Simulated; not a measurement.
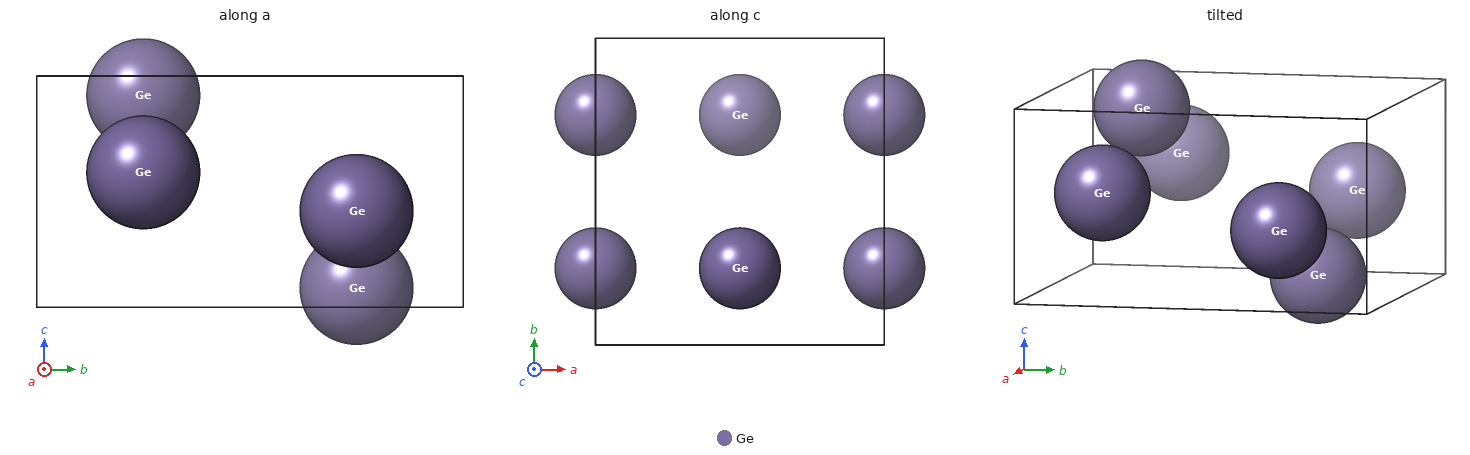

Figure: spheres-only view along the a axis, along the c axis and slightly off an axis. The parallelepiped is the conventional unit cell. Cell: a = 4.992 Å, b = 5.302 Å, c = 2.874 Å, α = 90.00°, β = 90.00°, γ = 90.00°.

Describe the arrangement of the atoms.

The element is germanium. The atoms follow space group Imma (No. 74); the Bravais lattice is body-centred orthorhombic. The cell holds four atoms.

The structure comes from a structure listed in the Materials Project. The atoms were relaxed in a fixed cell with the program, DFT, LDA, PAW with the program's default frozen-core files, scalar-relativistic.

At this level of theory the cell isn't at rest (stretched, at -4 GPa), so its distances can differ from those at equilibrium, the more so the softer the solid.

Run time: the run behind this (2 atoms in its input) took 78 s of wall time on one thread (processor not recorded). The program was a development build.
